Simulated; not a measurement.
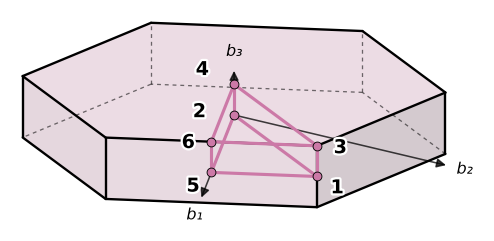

The first Brillouin zone of a primitive hexagonal lattice (hP; extended symbol hP2) is drawn with its special points numbered. Crystal: Te₂W, the input geometry of an electronic-structure calculation (not necessarily at equilibrium). Geometry calculated from the standardised cell; symmetry tolerance 0.002 Å.

a = 3.509 Å, b = 3.509 Å, c = 17.350 Å, α = 90.00°, β = 90.00°, γ = 120.00°.

Labels and path follow the convention of Hinuma et al. (2017), as computed by seekpath; the arrows show the directions of the reciprocal primitive vectors b₁, b₂, b₃, in which coordinates are given.

Give the label and coordinates of each numbered point.

| no. | label | coordinates |
| --- | --- | --- |
| 1 | K | (1/3, 1/3, 0) |
| 2 | Γ | (0, 0, 0) |
| 3 | H | (1/3, 1/3, 1/2) |
| 4 | A | (0, 0, 1/2) |
| 5 | M | (1/2, 0, 0) |
| 6 | L | (1/2, 0, 1/2) |

Timing: the PBE+D3(BJ) single point behind this (6 atoms in its input) needed 22 s of wall time on one thread of AMD EPYC 9R45 (Zen 5), with a peak memory of 0.78 GiB. The host was shared with other jobs. The program was a development build.
